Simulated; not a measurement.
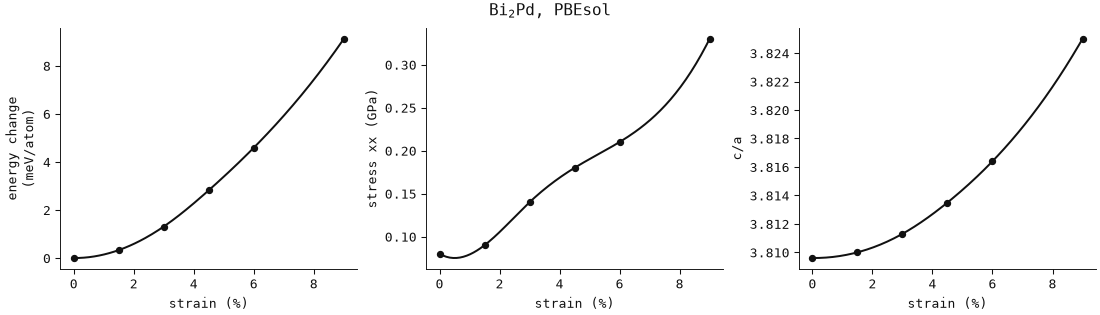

Plotted: energy change, stress xx and c/a against strain for Bi₂Pd, space group I4/mmm (No. 139).

Cell as given: a = 3.360 Å, b = 3.360 Å, c = 12.800 Å, α = 90.00°, β = 90.00°, γ = 90.00°; 6 atoms.

Calculation: energy, stress and cell of a relaxed crystal along a series of strains, atoms and what the cell freedom names relaxed within the symmetry; stress is positive in compression; plane waves with PAW datasets, Γ-centred k mesh; energies extrapolated to zero smearing. Level: PBEsol, no spin polarisation.

- wave cutoff: 420 eV
- k mesh: 10×10×4
- occupations: Gaussian
- smearing width: 0.1 eV
- strain kind: shear ca
- cell freedom: cell held, c moved along a by strain times its height

Tabulate the plotted points.

| strain (%) | energy change (meV/atom) | stress xx (GPa) | c/a |
| --- | --- | --- | --- |
| 0.0 | 0.00 | 0.08 | 3.8096 |
| 1.5 | 0.33 | 0.09 | 3.8100 |
| 3.0 | 1.31 | 0.14 | 3.8113 |
| 4.5 | 2.82 | 0.18 | 3.8135 |
| 6.0 | 4.59 | 0.21 | 3.8164 |
| 9.0 | 9.12 | 0.33 | 3.8250 |

Caveats: given cell holds a small stress on this mesh.

Wall-clock times with 6 atoms in the input: PBEsol single point, 23 s on one thread of Arm Neoverse V1; PBEsol relaxation (5 runs), 2.9 to 4.2 min each on one thread of Arm Neoverse V2. The times give a sense of scale, and aren't a controlled comparison. The hosts were shared, so the times are rough. The program was a development build.
